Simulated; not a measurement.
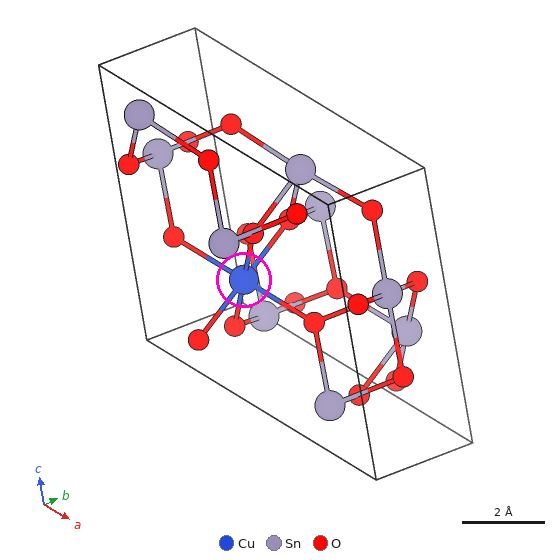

Shown here is a ball-and-stick view of the crystal, taken slightly off an axis. One supercell is framed, with atoms on its boundary repeated. The host is SnO2, in a cell of 24 sites, and the cell is neutral. A ring marks the defect's site.

Q: Describe the defect.

A: Copper on a tin site (a substitutional impurity). It is bonded to six O in a distorted octahedral arrangement at about 2.0 to 2.1 Å.

Results below were computed with an electronic-structure code, DFT PBE, scalar-relativistic, plane waves, PAW; the settings were a cutoff energy of 420 eV, a 3×3×3 k-point grid, Gaussian smearing of 0.01 eV, collinear spins.

Q: Does the calculation give a net moment?

A: Yes, a net moment of 0.4 μB per cell in this solution.

The atoms were relaxed in the host's cell with DFT PBE, scalar-relativistic, plane waves, PAW.

Cost: the PBE relaxation behind this (24 atoms in its input) took 3.2 min of wall time on 4 threads of Arm Neoverse V1, with a peak memory of 1.6 GiB. The machine was shared with other jobs. The program was a development build.
